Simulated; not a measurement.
Cell and atoms:

```
Al As
1.0
     4.04165    0.00000    0.00000
     0.00000    7.00035    0.00000
    -0.13282    0.00000    6.64117
Al As
4 4
Direct
  0.50132 0.16674 0.00074
  0.50132 0.83326 0.50074
  0.00132 0.66674 0.00074
  0.00132 0.33326 0.50074
  0.49868 0.16656 0.37526
  0.49868 0.83344 0.87526
  0.99868 0.66656 0.37526
  0.99868 0.33344 0.87526
```

### Summarise the structure in words.

Its composition is AlAs. Space group: Cc (No. 9). Lattice: base-centred monoclinic. The cell has 8 atoms, namely 4 Al, 4 As. The polyhedra are AlAs4 tetrahedra; they share corners. About every Al there are four As in a tetrahedral arrangement at 2.47 to 2.49 Å. Each As atom has four Al in a tetrahedral arrangement at 2.47 to 2.49 Å around it. The bonds build a three-dimensional framework.

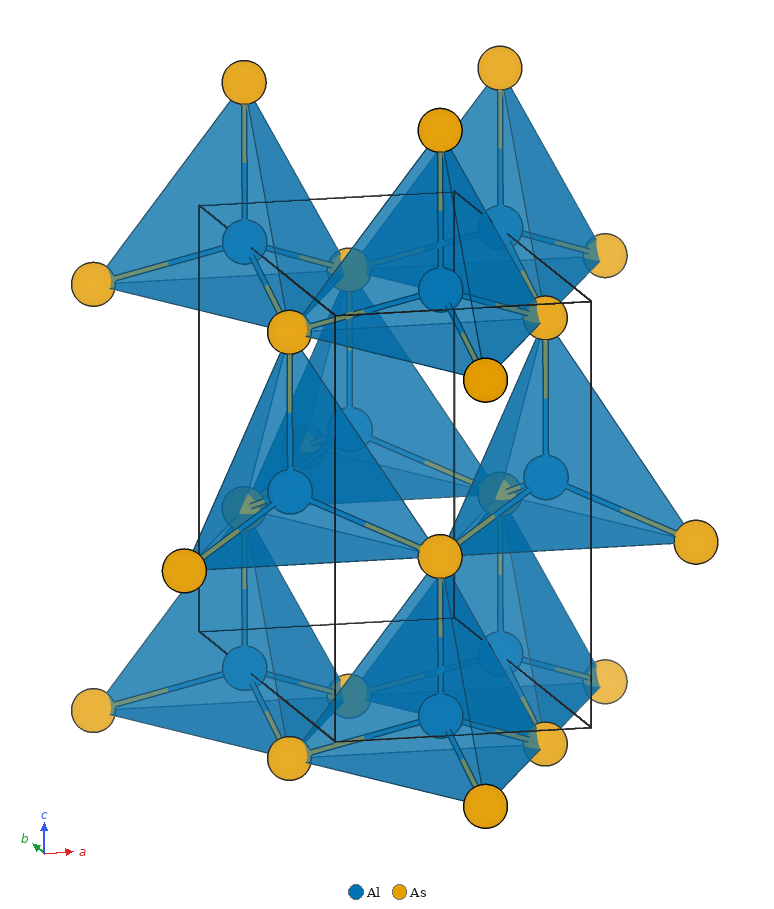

Shown here is a polyhedral view of the crystal, taken slightly off an axis. The frame is the conventional unit cell; atoms at its boundary are shown with their periodic copies. A few atoms beyond the faces are included. Colours: aluminium blue, arsenic orange.

Starting structure: a structure listed in the Materials Project. Later steps of the study changed the cell or its atoms. A calculation with the program used it as input.

Run time: the run behind this (4 atoms in its input, 2 SCF iterations) needed 62 s (wall time) on one thread of Arm Neoverse V1, with a peak memory of 0.5 GiB. Launch command: `dft run input.yaml --threads 1 --pin off --max-ram 2560MiB --backend cpu --events-out ev --progress --plain --runs-dir out`. The host was shared, so the time is rough. The program was a development build.
